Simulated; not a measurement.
Input of the run:

```yaml
crystal:
  lattice:
    - [2.0360825463, 1.1755328062, 12.0049082522]
    - [-2.0360825463, 1.1755328062, 12.0049082522]
    - [0.0, -2.3510656124, 12.0049082522]
  atoms:
    - { symbol: Te, position: [0.88636525, 0.88636525, 0.88636525] }
    - { symbol: Te, position: [0.11363475, 0.11363475, 0.11363475] }
    - { symbol: Ge, position: [0.67776313, 0.67776313, 0.67776313] }
    - { symbol: Ge, position: [0.32223687, 0.32223687, 0.32223687] }
    - { symbol: Ga, position: [0.74540703, 0.74540703, 0.74540703] }
    - { symbol: Ga, position: [0.25459297, 0.25459297, 0.25459297] }
hamiltonian:
  xc: lda
  pseudopotentials: { kind: paw }
kpoints:
  mp_grid: { grid: [8, 8, 8] }
  band_path:
    path:
      - [[0.0, 0.0, 0.0], [0.5, 0.0, 0.0], [0.5, 0.1730590168, -0.1730590168]]
      - [[0.8269409832, 0.5, 0.1730590168], [0.5, 0.5, 0.5], [0.0, 0.0, 0.0], [0.3365295084, 0.0, -0.3365295084]]
      - [[0.6634704916, 0.3365295084, 0.0], [0.5, 0.5, 0.0], [0.6634704916, 0.6634704916, 0.1730590168], [0.5, 0.5, 0.5]]
      - [[0.5, 0.0, 0.0], [0.8269409832, 0.3365295084, 0.3365295084]]
    npoints: 14
scf:
  occupations: { method: fermi_dirac, width: 0.05 }
  n_extra_bands: 15
output:
  forces: true
  stress: true
  eigenvalues: true
  fatbands: true
```

System: GaGeTe, space group R-3m, 6 atoms in the primitive cell.

LDA, built-in PAW, no spin polarisation, no spin-orbit coupling, 8×8×8 k mesh, 420 eV cutoff.

What will the band structure look like? The path is Γ–L–B1|B–Z–Γ–X|Q–F–P1–Z|L–P.

The material is gapped. The gap along this path is 0.11 eV and direct: both edges lie at Z. It is not wide against the smearing used. The top valence level at Z is a single band, not degenerate (spin aside). The top valence band spans 2.1 eV and the lowest conduction band 1.7 eV. The direct gaps are 2.12 eV at P, 2.61 eV at L and 0.11 eV at Z.

Spin-orbit coupling is left out, which matters for Te and Ge and can close so small a gap. The PAW data sets were made with another functional. LDA, GGA and most meta-GGA functionals understate gaps. The cell is a database's computed one. In reduced coordinates of the cell that was run, L is (0.5, 0, 0), B1 is (0.5, 0.173, −0.173), B is (0.827, 0.5, 0.173), Z is (0.5, 0.5, 0.5), X is (0.337, 0, −0.337), Q is (0.663, 0.337, 0), F is (0.5, 0.5, 0), P1 is (0.663, 0.663, 0.173) and P is (0.827, 0.337, 0.337).

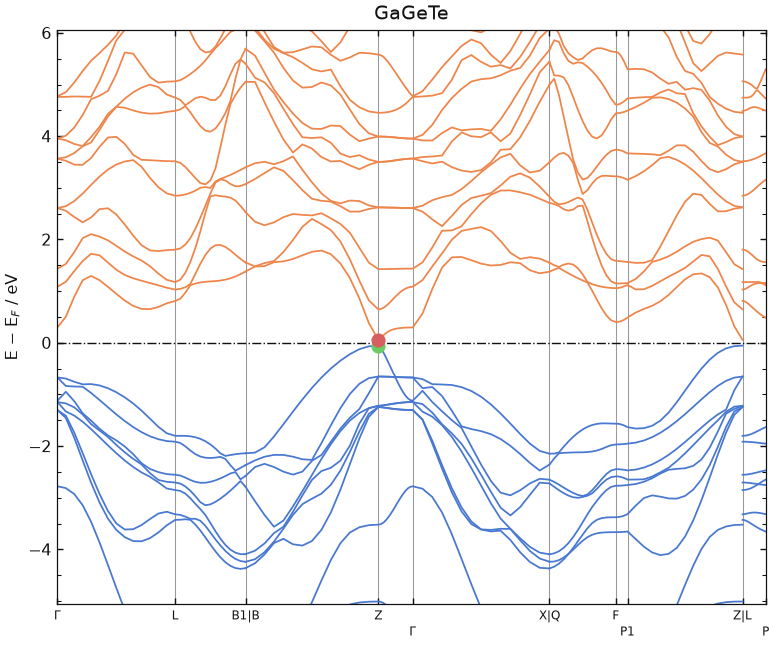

Band structure. Energies are counted from the Fermi level.

Time and hardware: a run of the LDA band structure behind this (6 atoms in its input) took 63 s of wall time on one thread of Intel Xeon at 2.3 GHz, with a peak memory of 0.85 GiB. Launch command: `dft run input.yaml --threads 1 --pin off --max-ram 3584MiB --backend cpu --events-out ev --progress --plain --runs-dir out`. The host was shared, and the program was a development build.
